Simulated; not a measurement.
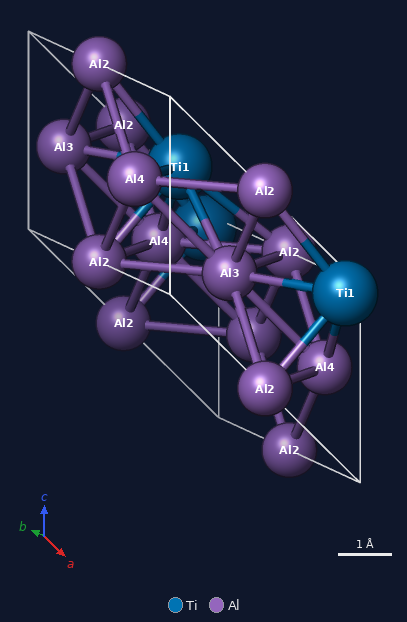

Fig. 1: The input geometry of run 1 (ball-and-stick view of the cell 2 times as large as that of the calculation, set on its symmetry axes, seen slightly off an axis; atoms are numbered from 1 in the order of the input). An atom can appear more than once, as a periodic image. Near neighbours in the periodic cell (some may lie outside the picture): Ti has 12 Al at 2.38 to 3.08 Å; Al has 8 Al at 2.70 to 2.87 Å and 4 Ti at 2.38 to 3.08 Å.

**TiAl3: one change and its effect**

System: TiAl3 (Cm, 4 atoms in the cell).
Method of run 1: DFT PBEsol, scalar-relativistic, plane waves, PAW, no spin polarisation.

The structure derives from a Materials Project entry. Text and figures count atoms from 1; the logs count them from 0 in places.

**Input file, run 1**
```yaml
crystal:
  lattice:
    - [-1.9077740735, 1.9077740735, 4.276996808]
    - [1.9077740735, -1.9077740735, 4.276996808]
    - [1.9077740735, 1.9077740735, -4.276996808]
  atoms:
    - { symbol: Ti, position: [-0.0393128311, -0.0786256623, -0.1179384934] }
    - { symbol: Al, position: [0.5, 0.5, 0.0] }
    - { symbol: Al, position: [0.75, 0.25, 0.5] }
    - { symbol: Al, position: [0.25, 0.75, 0.5] }
basis:
  ecutwfc: 420
kpoints:
  mp_grid: { grid: [18, 18, 18] }
hamiltonian:
  xc: pbesol
scf:
  occupations: { method: gaussian, width: 0.15 }
output:
  forces: true
  stress: true
  eigenvalues: true
  write_density: true
  write_potential: true
  elf: true
  volumetric_format: npy
```

Command:
```bash
dft run input.yaml --threads 2 --pin off --max-ram 5120MiB --backend cpu --events-out ev --progress --plain --runs-dir out
```

Hardware: 2 threads of Intel Xeon @ 2.50GHz (Skylake/Cascade Lake), 189 GiB of memory available, shared host.

**Output, shortened to warnings, some set-up lines, iterations and results (run 1)**
```
Basis set: ecut = 420 eV, 1203 PW (Γ), exchange–correlation on 72×72×72 points (8 copies of the dense FFT grid, shifted against one another)
Symmetry: 2 space group operations
k-points: 1550 of 5832 (time reversal used)
Initial density: superposition of atomic densities (neutral atoms: chi_scale 0, normalization atom), corrected by the library's trained network
[...]
SCF iter   1: F=—  HF=-4048.575199 eV  |F-HF|=—  |Δ(HF+E_count)|=         —  Δρ=5.87e-3  dr2=2.52e-2  ethr=1.77e-3  ⟨swp⟩=5.3  Hψ=133616  notcnv=0
SCF iter   2: F=—  HF=-4048.571393 eV  |F-HF|=—  |Δ(HF+E_count)|=   3.81e-3  Δρ=2.27e-3  dr2=3.59e-3  ethr=1.20e-4  ⟨swp⟩=1.0  Hψ=35650  notcnv=0
SCF iter   3: F=—  HF=-4048.570816 eV  |F-HF|=—  |Δ(HF+E_count)|=   5.77e-4  Δρ=4.76e-4  dr2=1.53e-4  ethr=1.71e-5  ⟨swp⟩=2.1  Hψ=27527  notcnv=0
SCF iter   4: F=—  HF=-4048.570782 eV  |F-HF|=—  |Δ(HF+E_count)|=   3.38e-5  Δρ=6.04e-5  dr2=3.46e-6  ethr=7.31e-7  ⟨swp⟩=2.4  Hψ=32187  notcnv=0
SCF iter   5: F=—  HF=-4048.570787 eV  |F-HF|=—  |Δ(HF+E_count)|=   4.81e-6  Δρ=1.28e-5  dr2=9.38e-8  ethr=1.65e-8  ⟨swp⟩=2.3  Hψ=32206  notcnv=0
SCF iter   6: F=-4048.570786 eV  HF=-4048.570786 eV  |F-HF|=3.05e-9  |Δ(HF+E_count)|=   1.34e-8  Δρ=3.19e-6  dr2=4.97e-9  ethr=4.47e-10  ⟨swp⟩=5.1  Hψ=128470  notcnv=0
SCF 1 converged in 6 iterations: F = -4048.570786 eV  dr2 = 4.97e-9
SCF converged after 6 iterations
Free energy (F): -4048.570786 eV
Harris-Foulkes:  -4048.570786 eV  (|F-HF|=3.05e-9)
Internal energy: -4048.551714 eV  (E = F + TS)
E sigma→0 (E₀):  -4048.561250 eV
Entropy (-TS):   -0.019072 eV (-4.768 meV/atom)
Fermi energy:    9.660998 eV
--- Per-component energies (eV) ---
  E_band       = -148.931124
  E_kinetic    = 346.115334
  E_local      = -1198.949883  (includes V_loc(G=0)·N_el)
  E_nonlocal   = 42.725362
  E_hartree    = 528.090042
  E_xc         = -216.992498
  E_vxc        = -211.648496  (∫ρ·V_xc dr)
  E_paw        = -2388.285620  (= ΣΔE_a)
  E_vpaw       = -183.354799  (= ΣTr[D̂ρ^β])
  E_aug_tail   = 0.000104  (compensation charges beyond the density's cutoff)
  E_ewald      = -1161.451357
  E_core_change = 0.196801  (= ΣΔE_core)
  E_smearing   = -0.019072  (= −TS)
  E_closure    = 0.000000  (closes the sum)
  Σ components = -4048.570786   (vs F -4048.570786, Δ=0.00e0)
--- Forces (eV/Å), atoms counted from 1 ---
  atom   1  Ti     3.22972159     1.80470693     0.00000000
  atom   2  Al    -2.09098763    -1.28138678     0.00000000
  atom   3  Al    -0.56938068    -0.26166591    -0.13737799
  atom   4  Al    -0.56938068    -0.26166591     0.13737799
  max |Σ_I F_I| component: 2.74e-5 eV/Å
--- Stress (GPa, compression-positive) ---
        3.894653       3.282951       0.000000
        3.282951       5.087566       0.000000
        0.000000       0.000000       1.816933
  P = ⅓ Tr σ = 3.5997 GPa (35.997 kbar)
```

Run 2 used a changed input.

**The two runs side by side**

| quantity | run 1 | run 2 |
| --- | --- | --- |
| outcome | converged | converged |
| free energy per atom (eV) | −1012.1427 | −1012.0406 |
| energy per atom, smearing taken to zero (eV) | −1012.1403 | −1012.0382 |
| gap on the mesh (eV) | 0.00 | 0.00 |
| pressure (GPa) | 3.60 | 5.83 |
| largest force (eV/Å) | 3.700 | 5.162 |
| SCF iterations | 6 | 6 |
| irreducible k-points | 1550 | 865 |
| plane waves at Γ | 1203 | 1203 |
| wall time (shared host) | 2.8 min | 95 s |

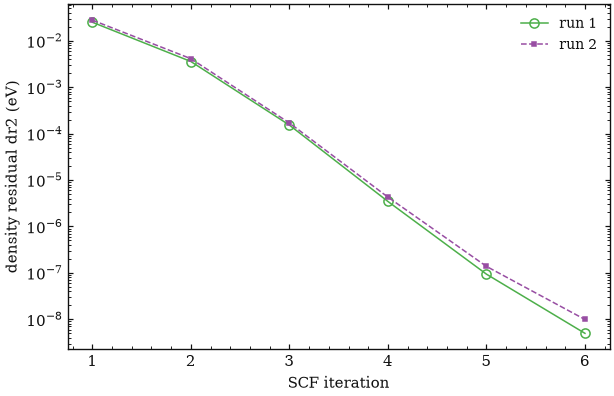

Fig. 2: Convergence of the two runs: density residual dr2 against the SCF iteration. Run 1 takes 6 iterations in all, and run 2 takes 6.

What was changed in the input?

The change (lines with − go, lines with + come):
```diff
-    - { symbol: Ti, position: [-0.0393128311, -0.0786256623, -0.1179384934] }
+    - { symbol: Ti, position: [-0.0786256623, -0.0786256623, -0.1572513245] }
```

With the same functional and potentials, run 2 lies 102.1 meV per atom higher. The pressure goes from 3.60 to 5.83 GPa. The largest force goes from 3.700 to 5.162 eV/Å. The number of SCF iterations is the same. The irreducible k-points go from 1550 to 865. On the same kind of shared host run 2 took about 0.56 times as long.

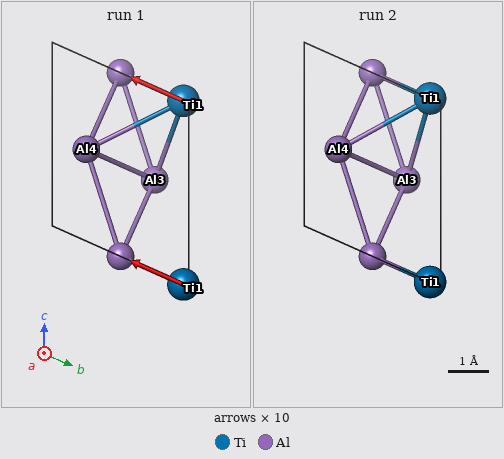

Fig. 3: The two input geometries at one scale (ball-and-stick view of the reduced cell, along the a axis). The red arrows on the first give the shifts of the atoms relative to the cell, magnified 10 times. The atom that moves furthest is the Ti atom (0.15 Å). Al stays in place. The cell doesn't change. Among the contacts that change: Al–Ti 2.611 → 2.731 Å, Al–Ti 2.382 → 2.274 Å, Al–Ti 2.983 → 3.088 Å, Al–Ti 3.018 → 3.122 Å.

**Output, shortened to warnings, some set-up lines, iterations and results (run 2)**
```
Basis set: ecut = 420 eV, 1203 PW (Γ), exchange–correlation on 72×72×72 points (8 copies of the dense FFT grid, shifted against one another)
Symmetry: 4 space group operations
k-points: 865 of 5832 (time reversal used)
Initial density: superposition of atomic densities (neutral atoms: chi_scale 0, normalization atom), corrected by the library's trained network
[...]
SCF iter   1: F=—  HF=-4048.167130 eV  |F-HF|=—  |Δ(HF+E_count)|=         —  Δρ=6.16e-3  dr2=2.80e-2  ethr=1.77e-3  ⟨swp⟩=5.4  Hψ=74770  notcnv=0
SCF iter   2: F=—  HF=-4048.162997 eV  |F-HF|=—  |Δ(HF+E_count)|=   4.13e-3  Δρ=2.43e-3  dr2=4.13e-3  ethr=1.33e-4  ⟨swp⟩=1.0  Hψ=19896  notcnv=0
SCF iter   3: F=—  HF=-4048.162325 eV  |F-HF|=—  |Δ(HF+E_count)|=   6.72e-4  Δρ=5.12e-4  dr2=1.70e-4  ethr=1.97e-5  ⟨swp⟩=2.1  Hψ=15357  notcnv=0
SCF iter   4: F=—  HF=-4048.162287 eV  |F-HF|=—  |Δ(HF+E_count)|=   3.83e-5  Δρ=6.78e-5  dr2=4.29e-6  ethr=8.09e-7  ⟨swp⟩=2.5  Hψ=18162  notcnv=0
SCF iter   5: F=—  HF=-4048.162292 eV  |F-HF|=—  |Δ(HF+E_count)|=   5.01e-6  Δρ=1.61e-5  dr2=1.38e-7  ethr=2.04e-8  ⟨swp⟩=2.5  Hψ=18654  notcnv=0
SCF iter   6: F=-4048.162292 eV  HF=-4048.162292 eV  |F-HF|=6.53e-9  |Δ(HF+E_count)|=   2.84e-8  Δρ=4.28e-6  dr2=9.89e-9  ethr=4.76e-10  ⟨swp⟩=6.7  Hψ=68690  notcnv=0
SCF 1 converged in 6 iterations: F = -4048.162292 eV  dr2 = 9.89e-9
SCF converged after 6 iterations
Free energy (F): -4048.162292 eV
Harris-Foulkes:  -4048.162292 eV  (|F-HF|=6.53e-9)
Internal energy: -4048.143030 eV  (E = F + TS)
E sigma→0 (E₀):  -4048.152661 eV
Entropy (-TS):   -0.019262 eV (-4.816 meV/atom)
Fermi energy:    9.650326 eV
--- Per-component energies (eV) ---
  E_band       = -148.743605
  E_kinetic    = 347.017117
  E_local      = -1206.470491  (includes V_loc(G=0)·N_el)
  E_nonlocal   = 43.295061
  E_hartree    = 531.532047
  E_xc         = -217.168474
  E_vxc        = -211.861684  (∫ρ·V_xc dr)
  E_paw        = -2388.594965  (= ΣΔE_a)
  E_vpaw       = -183.789280  (= ΣTr[D̂ρ^β])
  E_aug_tail   = 0.000105  (compensation charges beyond the density's cutoff)
  E_ewald      = -1157.950230
  E_core_change = 0.196801  (= ΣΔE_core)
  E_smearing   = -0.019262  (= −TS)
  E_closure    = 0.000000  (closes the sum)
  Σ components = -4048.162292   (vs F -4048.162292, Δ=0.00e0)
--- Forces (eV/Å), atoms counted from 1 ---
  atom   1  Ti     3.65021834     3.65021834     0.00000000
  atom   2  Al    -2.58276236    -2.58276236     0.00000000
  atom   3  Al    -0.53373823    -0.53373823     0.00000000
  atom   4  Al    -0.53373823    -0.53373823     0.00000000
  max |Σ_I F_I| component: 2.05e-5 eV/Å
--- Stress (GPa, compression-positive) ---
        7.346015       6.702361       0.000000
        6.702361       7.346015       0.000000
        0.000000       0.000000       2.799565
  P = ⅓ Tr σ = 5.8305 GPa (58.305 kbar)
```
